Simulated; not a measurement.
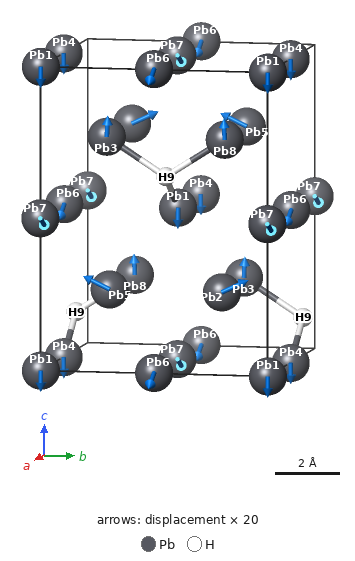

A relaxation of a crystal of HPb₈ (set up in I-4m2). The starting structure is drawn; blue arrows show the displacements (the part carried along by the change of the cell is left out), 20 times their true length.

Style: ball-and-stick. Shown: the conventional cell (2 times the calculation's cell), slightly off an axis. Lengths and directions refer to the drawn axes.

Case: 1 H put on empty site 1 of 8 host cells, relaxed.

Level of theory: DFT r2SCAN, scalar-relativistic, plane waves, PAW. Set-up: plane-wave cutoff 500 eV; k-point mesh 6 × 6 × 6; occupations gaussian; smearing width 0.1 eV; no spin polarisation; cell and atoms relaxed; force threshold 0.025 eV/Å; at most 70 steps.

Describe the change and its energy.

The energy falls by 12.7 meV per cell of the calculation in 6 accepted moves (7 points after the start). The largest force component goes from 0.059 to 0.0024 eV/Å. Pressure: −0.04 GPa at the start and −0.05 GPa at the end. At 1 point the geometry stayed and the basis and grid were re-selected for the new cell (energy shift of 0.2 meV per cell of the calculation at most each time). The largest moves relative to the cell, 0.048 Å, are those of Pb2, Pb5, Pb6 and Pb7. Pb2 goes along [0 3 1]. H stays in place. The drawn cell changes as follows: a = b 7.301 → 7.160 Å (−1.9 %), c 9.638 → 10.038 Å (+4.1 %); the volume changes by +0.2 %. Near-neighbour distances that change, for instance: Pb1–H9 2.252 → 2.268 Å. The space group stays I-4m2 (No. 119). The run took 9.5 min on 2 threads of Arm Neoverse V1, on a shared host, peak memory 1.3 GiB.
